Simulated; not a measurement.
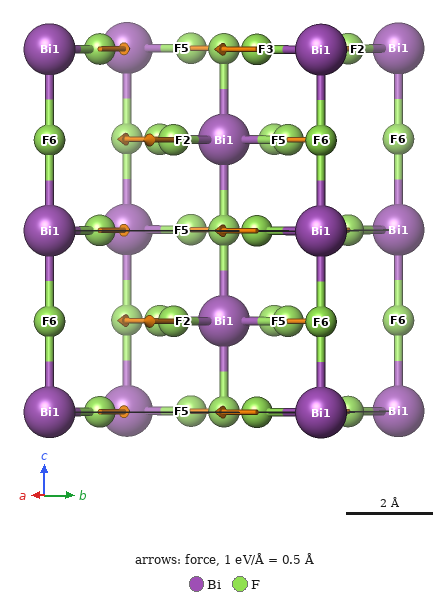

Starting geometry of solid BiF₅ (built on the measured structure type) with the computed forces as orange arrows. The picture is a ball-and-stick view of the conventional cell (2 times the calculation's cell), repeated 1 × 1 × 2 with one cell outlined, seen from a free direction. Lengths and directions refer to the drawn axes.

Computed with DFT, PBE-D3(BJ), plane waves, PAW. Set-up: plane-wave cutoff 420 eV; k-point mesh 6 × 6 × 6; occupations fermi dirac; smearing width 0.02 eV; no spin polarisation; cell and atoms relaxed; force threshold 0.005 eV/Å.

Question: Is this structure relaxed? If not, where do the atoms go?

Answer: It isn't relaxed: the largest force vector, on F atoms, is 2.46 eV/Å. The final displacements follow the starting forces only in part (cosine between the two patterns 0.41). Over 7 accepted moves (11 points after the start) the energy falls by 0.494 eV per cell of the calculation. The largest force component goes from 2.3 to under 0.0001 eV/Å. The pressure goes from 13.13 to 0.01 GPa. The SCF was repeated 4 times at an unchanged geometry on a basis and grid sized afresh for the cell, which shifted the energy by 16.5 meV per cell of the calculation at most. The largest moves relative to the cell, 0.17 Å, are those of F atoms. Bi stays in place. Cell: a = b 6.581 → 6.670 Å (+1.4 %), c 4.229 → 4.336 Å (+2.5 %). Volume +5.3 %. Among the contacts that change: Bi–F 1.898 → 1.991 Å, Bi–F 2.115 → 2.168 Å. The space group stays I4/m (No. 87).

Run time: the PBE-D3(BJ) relaxation behind this (6 atoms in its input) took 23 s of wall time on 2 threads of AMD EPYC 7R13 (Zen 3), with a peak memory of 0.64 GiB. Command: `dft run input.yaml --threads 2 --pin off --max-ram 20275MiB --backend cpu --events-out ev --progress --plain --runs-dir out`. The host was shared with other jobs. The program was a development build.
